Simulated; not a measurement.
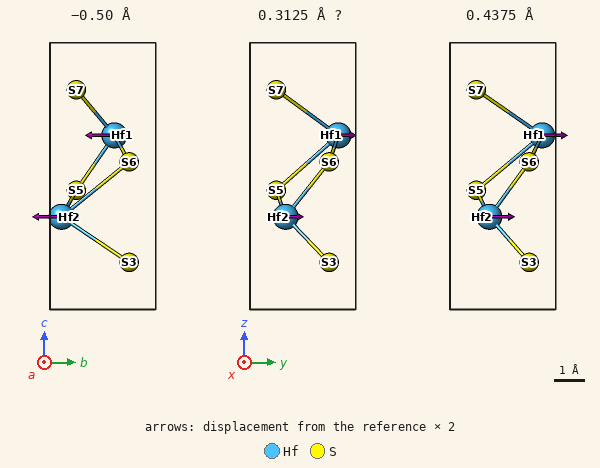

A scan of a crystal of HfS3 (P2_1/m): the whole Hf sublattice is shifted rigidly, along Cartesian [0 1 0], all else fixed. Style: ball-and-stick. Shown: the cell of the calculation, along the a axis. Purple arrows: displacements from the reference.

These are results of DFT PBEsol, scalar-relativistic, plane waves, PAW, not measurements. Set-up: plane-wave cutoff 420 eV; k-point mesh 6 × 8 × 4; occupations gaussian; smearing width 0.05 eV; no spin polarisation. Energies (free energies at the smearing named) are counted from the relaxed crystal.

| displacement (Å) | ΔE (eV/cell) |
| --- | --- |
| −0.5000 | 3.02 |
| −0.2500 | 0.69 |
| 0.0000 | 0.00 |
| 0.1250 | 0.17 |
| 0.1875 | 0.38 |
| 0.3125 | ? |
| 0.3750 | 1.63 |
| 0.4375 | 2.26 |

Question: Fill in the missing row.

Answer: A straight line between the two neighbours gives 1.21 eV/cell. A cubic through the four nearest rows (0.1250, 0.1875, 0.3750, 0.4375) gives, with Lagrange weights, (−0.2000)(0.17) + (0.5000)(0.38) + (1.0000)(1.63) + (−0.3000)(2.26) = 1.11 eV/cell. The calculation gives 1.10 eV/cell, so the cubic is 0.01 eV/cell too high and the straight line 0.11 eV/cell too high, as the curve bends upwards here.

The whole profile:

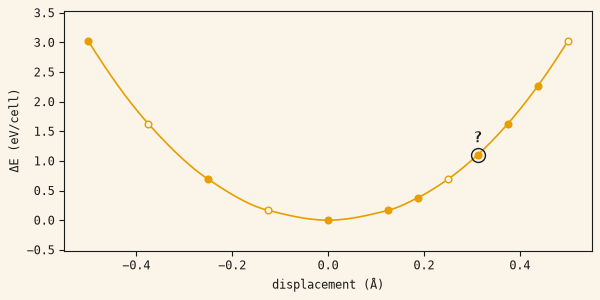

Limits of the set-up: layers or molecules are held without a dispersion correction, so any spacing between them is unreliable.

Cost: 8 of the runs behind this (PBEsol single point; inputs of 8 atoms) took 25 to 42 s of wall time each (median 32 s), on 2 threads of Arm Neoverse V1. Launch command: `dft run input.yaml --threads 2 --pin off --max-ram 5120MiB --backend cpu --events-out ev --progress --plain --runs-dir out`. The hosts were shared with other jobs. The program was a development build.
